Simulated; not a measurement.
Take the following structure.

```cif
data_structure
_symmetry_space_group_name_H-M 'P 1'
_symmetry_Int_Tables_number 1
_cell_length_a 5.5611
_cell_length_b 5.5611
_cell_length_c 4.3665
_cell_angle_alpha 90.000
_cell_angle_beta 90.000
_cell_angle_gamma 120.000
_cell_volume 116.95
loop_
_atom_site_label
_atom_site_type_symbol
_atom_site_fract_x
_atom_site_fract_y
_atom_site_fract_z
_atom_site_occupancy
Cu1 Cu 0.15572 0.84428 0.75000 1
Cu2 Cu 0.31144 0.15572 0.25000 1
Cu3 Cu 0.84428 0.68856 0.25000 1
Cu4 Cu 0.15572 0.31144 0.75000 1
Cu5 Cu 0.68856 0.84428 0.75000 1
Cu6 Cu 0.84428 0.15572 0.25000 1
Sn1 Sn 0.33333 0.66667 0.25000 1
Sn2 Sn 0.66667 0.33333 0.75000 1
```

Interpret the file: composition, symmetry and coordination.

Answer. The solid is Cu3Sn. Space group P6_3/mmc (No. 194), lattice primitive hexagonal. Counting shared atoms by their share gives 6 Cu, 2 Sn, or 8 atoms. Taking every contact within bonding distance, one finds Cu 10 and Sn 12.

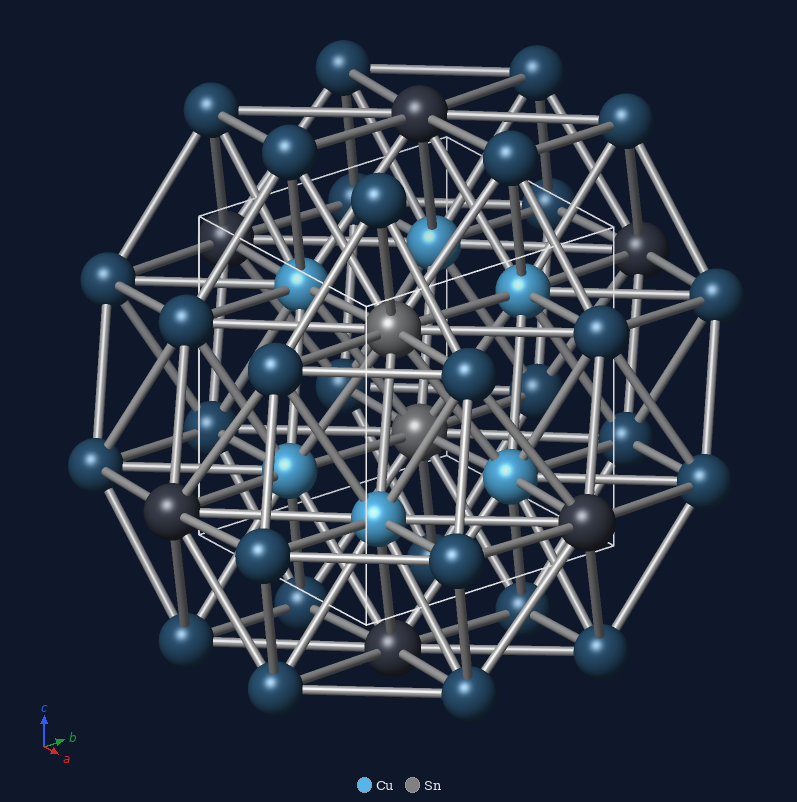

An orthographic ball-and-stick view of the structure, slightly off an axis. The frame is the conventional unit cell; atoms at its boundary are shown with their periodic copies. Atoms of adjacent cells appear where they bond to atoms in the box, in fainter colours.

The cell started as a structure listed in the Materials Project. Earlier steps of the study may have refined or changed the cell and positions. A calculation with the program used it as input.

Cost: the PBE single point behind this (16 atoms in its input) needed 73 s of wall time on 2 threads of Arm Neoverse V2, with a peak memory of 1.8 GiB. Command: `dft run input.yaml --threads 2 --pin off --max-ram 5120MiB --backend cpu --events-out ev --progress --plain --runs-dir out`. The host was shared, and the program was a development build.
